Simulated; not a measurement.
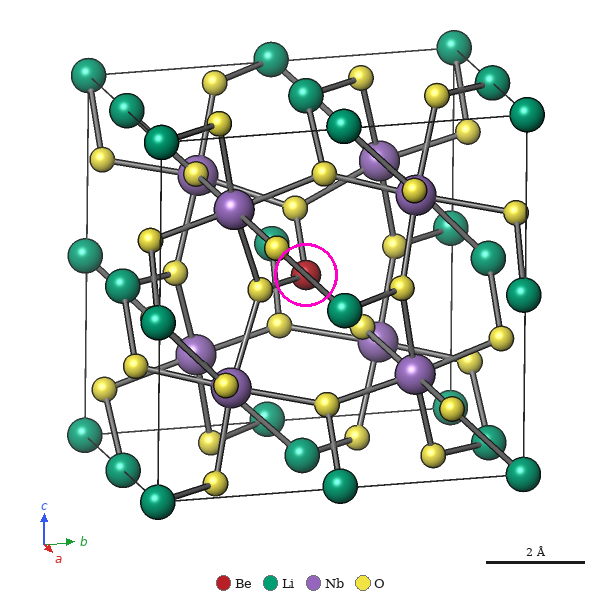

The figure gives a ball-and-stick picture of the atoms, viewed slightly off an axis. The supercell is drawn as a box. The host is LiNbO3, in a cell of 40 sites, and the cell is neutral. A ring marks the defect's site.

> Where does the cell differ from the host, and how?

Beryllium on a lithium site (a substitutional impurity). It is bonded to three O in a trigonal planar arrangement at about 1.6 Å.

Level of theory and settings: DFT PBE, scalar-relativistic, plane waves, PAW, plane waves up to 420 eV, a 2×2×2 grid in reciprocal space, Gaussian smearing of 0.01 eV, collinear spins.

> Is a magnetic moment found?

Yes, 1.0 μB in the cell.

The atoms were relaxed in the host's cell with DFT PBE, scalar-relativistic, plane waves, PAW.

Run time: the PBE relaxation behind this (40 atoms in its input) needed 7.4 min of wall time on 4 threads of Arm Neoverse V1, with a peak memory of 1.7 GiB. The machine was shared with other jobs. The program was a development build.
